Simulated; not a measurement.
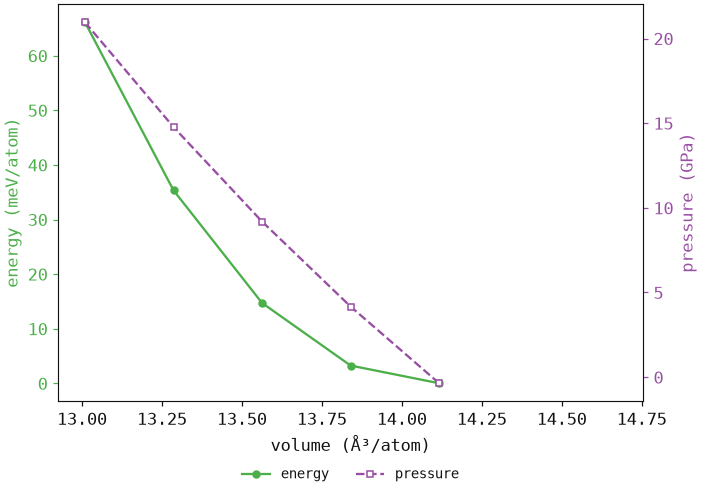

The figure shows the energy and pressure against volume for Ta₂O₅, space group P2/m (No. 10).

Structure:
```
CELL_PARAMETERS angstrom
3.84141 0.00000 0.00000
0.00000 3.86272 0.00000
-1.81894 0.00000 6.52896
ATOMIC_POSITIONS crystal
Ta 0.35047 0.00000 0.20869
Ta 0.64953 0.00000 0.79131
O 0.50000 0.00000 0.50000
O 0.81024 0.00000 0.12938
O 0.18976 0.00000 0.87062
O 0.33788 0.50000 0.20167
O 0.66212 0.50000 0.79833
```

How it was computed, with an electronic-structure code: plane-wave DFT, no spin polarisation; energies at scaled volumes of the given cell, shape and fractions fixed, counted from the fit's minimum, third-order Birch-Murnaghan fit. Level: PBE.

- k mesh: 7×7×4
- occupations: Fermi–Dirac
- smearing width: 0.05 eV
- potentials: built-in PAW
- wave cutoff: 420 eV
- density cutoff: 1680 eV

The points at volume 14.39 Å³/atom and 14.67 Å³/atom are left out of the plot. What values does the calculation give there?

```tsv
volume (Å³/atom)	energy (meV/atom)	pressure (GPa)
14.39	4.22	-4.43
14.67	15.09	-8.10
```

Keep in mind: the atomic fractions, and in a volume scan the shape, are frozen while scaling, which makes layered, chain and framework solids too stiff.

Cost: the PBE equation of state behind this (7 atoms in its input) took 21 s (wall time) on 4 threads of Arm Neoverse V2. The host was shared, so the time is rough. The program was a development build.
